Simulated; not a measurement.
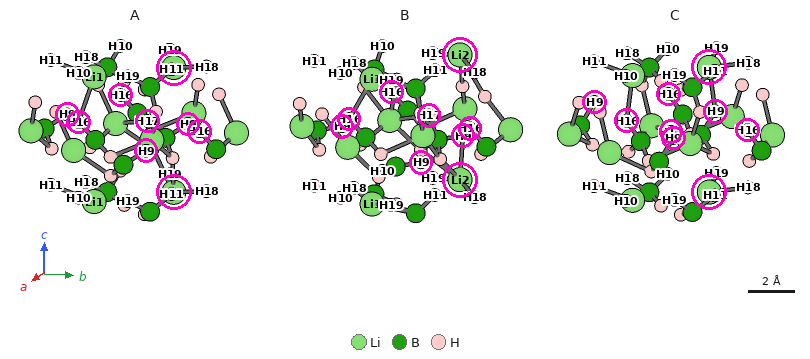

3 geometries from a converged minimum-energy path of a defect cell of composition Li4B4H15 with an H vacancy (23 atoms in the cell), shuffled. Style: ball-and-stick. Shown: the atoms within 5.0 Å of the middle of the path, slightly off an axis. The atoms that move most are ringed. Bonds to atoms that aren't drawn are left out.

These are results of DFT PBEsol, scalar-relativistic, plane waves, PAW, not measurements. Run with plane-wave cutoff 420 eV; k-point mesh 4 × 4 × 4; Gaussian smearing 0.05 eV; 3 movable images; climbing image; force threshold 0.05 eV/Å; iteration limit 60.

**Which of them lies highest in energy?**

C. In order along the path, whose images run from 0 to 4: B (image 0, 0.00 eV), A (image 1, +0.24 eV), C (image 2, +0.49 eV). An H atom travels furthest, 2.75 Å from end to end, along [1 −1 0], on a path that bends up to 0.60 Å away from the straight line. It doesn't move alone: Li (1.63 Å), Li (1.63 Å), H (1.40 Å), H (1.40 Å) move with it. Breaking: B–H (1.22 → 3.18 Å). Forming: B–H (3.18 → 1.22 Å).

Limits of the set-up: the periodic images lie only 5.6 Å apart, so the values are limited by the cell's size.

The PBEsol path search behind this (23 atoms in its input) took 2.8 min on 4 threads of Arm Neoverse V2, with a peak memory of 1.2 GiB. Command: `dft run input.yaml --threads 4 --pin off --max-ram 9216MiB --backend cpu --events-out ev --progress --plain --runs-dir out`. The host was shared with other jobs. The program was a development build.
